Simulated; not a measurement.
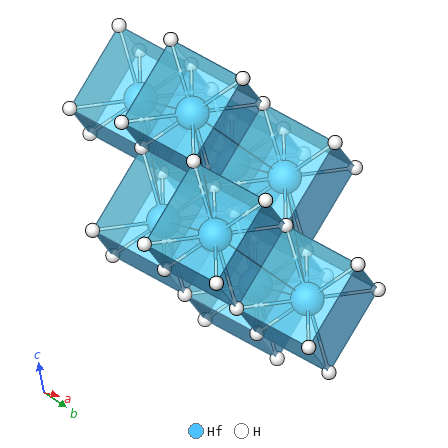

System: HfH₂, space group I4/mmm (No. 139). The picture shows the cell.

Structure:
```
CELL_PARAMETERS angstrom
-1.73900 1.73900 2.18050
1.73900 -1.73900 2.18050
1.73900 1.73900 -2.18050
ATOMIC_POSITIONS crystal
Hf 0.00000 0.00000 0.00000
H 0.75000 0.25000 0.50000
H 0.25000 0.75000 0.50000
```

Calculation: biaxial strain in the xy plane and strain along z of a crystal, fractional coordinates fixed, by plane-wave density functional theory with PAW datasets, free energies less that of the undisturbed cell. Level: PBEsol, no spin polarisation.

| setting | value |
| --- | --- |
| wave cutoff | 420 eV |
| k mesh | 20×20×20 |
| occupations | Gaussian |
| smearing width | 0.15 eV |
| k shift | (0, 0, 0) (mesh steps) |
| start | as given |

Describe the result: the map of the energy change over strain zz and strain xx = yy. The grid: strain zz −0.08, −0.04, 0, 0.04, 0.08 ; strain xx = yy −0.08, −0.04, 0, 0.04, 0.08.

At the origin a neighbouring grid point lies 5 meV/atom lower, so the given structure isn't at the minimum of this landscape. The energy change is least, −5 meV/atom, at strain zz of −0.04 and strain xx = yy of 0, and largest, 242 meV/atom, at strain zz of 0.08 and strain xx = yy of 0.08. Near the origin the softest direction lies along strain zz, turned by about 22° so that strain xx = yy takes the opposite sign; the curvature across the valley is 12.1 times that along it.

Energy change (meV/atom); rows strain xx = yy, columns strain zz:
```json
{"": "-0.08", "-0.08": "216", "-0.04": "143", "0": "89", "0.04": "49", "0.08": "20"}
{"": "-0.04", "-0.08": "67", "-0.04": "29", "0": "10", "0.04": "5", "0.08": "9"}
{"": "0", "-0.08": "6", "-0.04": "-5", "0": "0", "0.04": "19", "0.08": "48"}
{"": "0.04", "-0.08": "16", "-0.04": "24", "0": "47", "0.04": "82", "0.08": "128"}
{"": "0.08", "-0.08": "79", "-0.04": "101", "0": "137", "0.04": "185", "0.08": "242"}
```

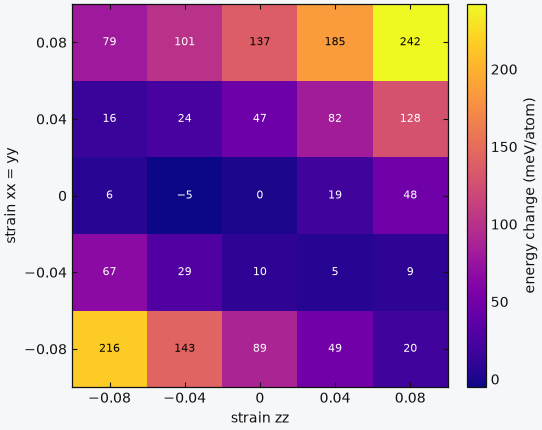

Note: reference crystal is not relaxed.

Cost: 25 of the runs behind this (PBEsol single point; inputs of 3 atoms) needed 15 to 28 s of wall time each (median 18 s), on one thread of Arm Neoverse V1. Launch command: `dft run input.yaml --threads 1 --pin off --max-ram 2560MiB --backend cpu --events-out ev --progress --plain --runs-dir out`. The hosts were shared, and the program was a development build.
